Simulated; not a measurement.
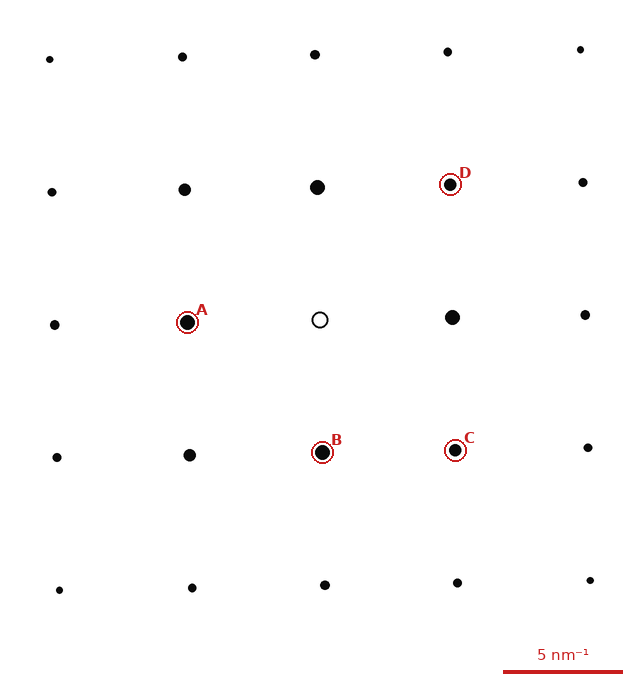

The pattern is a kinematic simulation for 200 kV electrons (no multiple scattering; isotropic B = 0.5 Å²). The zone axis points towards the electron source and the pattern is seen from the source side.

Co, space group Fm-3m (No. 225), a = 3.572 Å. Structure: the input geometry of an electronic-structure calculation (not necessarily at equilibrium).

Spot A is indexed -2 0 0 and spot B 0 -2 0.

**Index the other marked spots.**

C = −A + B = 2 -2 0 (d = 1.263 Å). D = −A − B = 2 2 0 (d = 1.263 Å).

**Which zone axis is this?**

The cross product of A and B is parallel to [001]; every spot obeys hu + kv + lw = 0.

Run time: the run behind this (2 atoms in its input) took 7.5 s on 2 threads (processor not recorded). The program was a development build.
